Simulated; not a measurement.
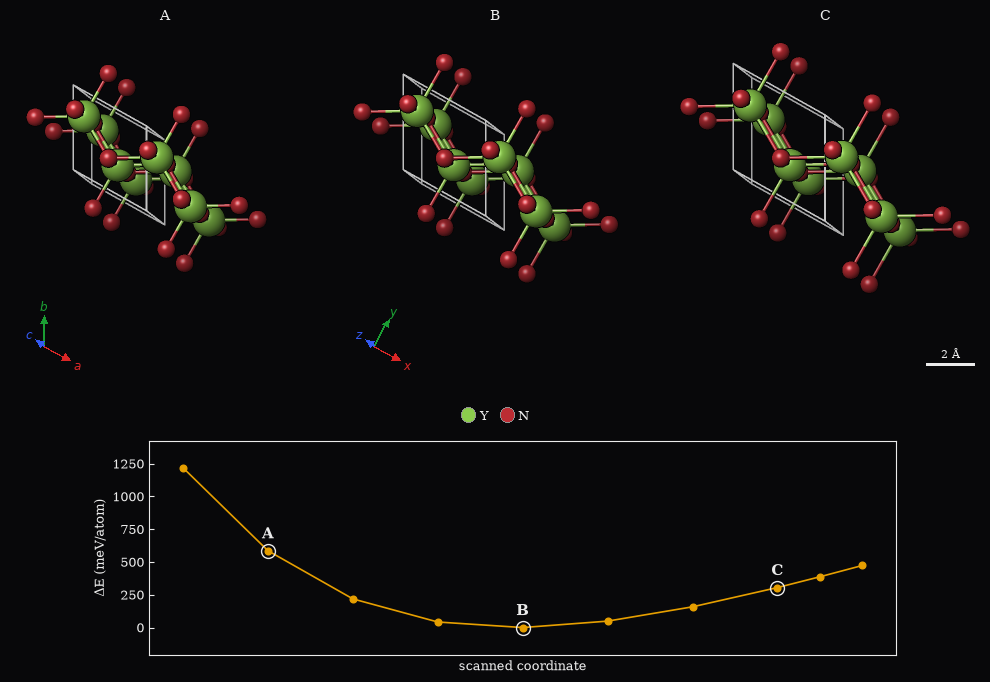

A scan of a crystal of YN (P6_3/mmc) along one coordinate. x, y and z are the Cartesian axes of the input. A ball-and-stick model of the cell of the calculation, repeated 2 × 1 × 2 with one cell outlined, seen along the c axis, with a slight tilt.

All numbers below come from DFT PBE, scalar-relativistic, plane waves, PAW. (plane-wave cutoff 420 eV; k-point mesh 9 × 9 × 6; occupations gaussian; smearing width 0.05 eV; no spin polarisation). Energies (free energies at the smearing named) are counted from the cell as listed in its source, which wasn't relaxed.

Q: What is being scanned?

A: The cell is strained equally along x and y, with the atoms kept at their fractional coordinates. In the frames the strain is −0.1125 (A), 0.00 (B), 0.1125 (C). Of the computed points the lowest is at the strain 0.00, 0 meV/atom. The unrelaxed reference is under a pressure of −1.2 GPa, which tilts the curve. The distortion keeps the space group P6_3/mmc. At the strain −0.15 the cell of the drawing goes a 4.040 → 3.434 Å, b 4.040 → 3.434 Å.

Timing: 10 of the runs behind this (PBE single point; inputs of 4 atoms) took 1.9 to 4.1 s of wall time each (median 3 s), on one thread (processor not recorded). The program was a development build.
